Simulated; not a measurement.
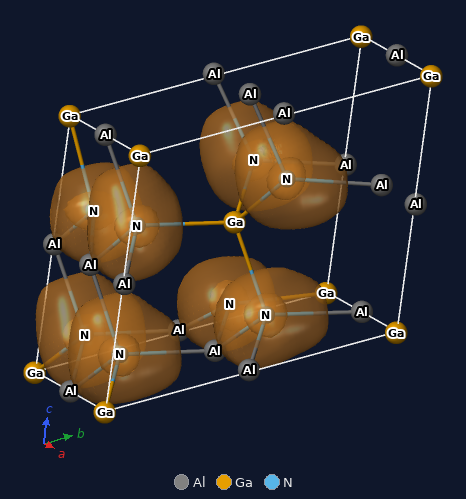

*Al5Ga2N8 (cell with a defect). Isosurface of the ELF at 0.65 (orange), seen slightly off an axis. Core shells and regions of very low density are left out. Sticks mark near contacts.*

Computed pressure about 2 GPa in this cell; computed without spin polarisation.

The calculation used DFT PBEsol, scalar-relativistic, plane waves, PAW.

Input

```
crystal:
  lattice:
    - [-4.4069948372, 4.4069948372, 0.0]
    - [0.0, 4.4069948372, -4.4069948372]
    - [-4.4069948372, 0.0, -4.4069948372]
  atoms:
    - { symbol: Al, position: [0.5, 0.0, 0.0] }
    - { symbol: Al, position: [0.5, 0.5, 0.0] }
    - { symbol: Al, position: [0.0, 0.0, 0.5] }
    - { symbol: Al, position: [0.5, 0.0, 0.5] }
    - { symbol: Al, position: [0.0, 0.5, 0.0] }
    - { symbol: Ga, position: [0.5, 0.5, 0.5] }
    - { symbol: Ga, position: [0.0, 0.0, 0.0] }
    - { symbol: "N", position: [0.6276461415, 0.1170615756, 0.6276461415] }
    - { symbol: "N", position: [0.1276461415, 0.6170615756, 0.1276461415] }
    - { symbol: "N", position: [0.6276461415, 0.6276461415, 0.6276461415] }
    - { symbol: "N", position: [0.1276461415, 0.1276461415, 0.1276461415] }
    - { symbol: "N", position: [0.1170615756, 0.6276461415, 0.6276461415] }
    - { symbol: "N", position: [0.6170615756, 0.1276461415, 0.1276461415] }
    - { symbol: "N", position: [0.6276461415, 0.6276461415, 0.1170615756] }
    - { symbol: "N", position: [0.1276461415, 0.1276461415, 0.6170615756] }
basis:
  ecutwfc: 420
kpoints:
  mp_grid: { grid: [4, 4, 4] }
hamiltonian:
  xc: pbesol
scf:
  occupations: { method: gaussian, width: 0.05 }
output:
  forces: true
  stress: true
  eigenvalues: true
  write_density: true
  write_potential: true
  elf: true
  volumetric_format: npy
relax:
  adjacent_minimum: "off"
  f_tol: 0.02
  max_steps: 50
```

Command:

```sh
dft run input.yaml --threads 4 --pin off --max-ram 9216MiB --backend cpu --events-out ev --progress --plain --runs-dir out
```

The fields are those of the relaxed geometry.

Describe the localisation domains.

The surface consists of eight regions on N in which the atom's valence shell and bonds are merged, counted in one cell of 15 atoms. Regions shared between cells count once.

Values along some short contacts:
Al–N (1.86 Å): the ELF peaks at about 0.90 between the atoms. Ga–N (1.92 Å): the ELF peaks at about 0.85 in the valence shell of N, 0.6 Å from its nucleus, and is about 0.50 at the midpoint.

Does the calculation make it a metal, or give it a gap?

It is gapless in this calculation (a metal or semimetal).

Run time: the PBEsol relaxation behind this (15 atoms in its input) needed 20 s of wall time on 4 threads of Arm Neoverse V1, with a peak memory of 0.59 GiB. The host was shared, and the program was a development build.
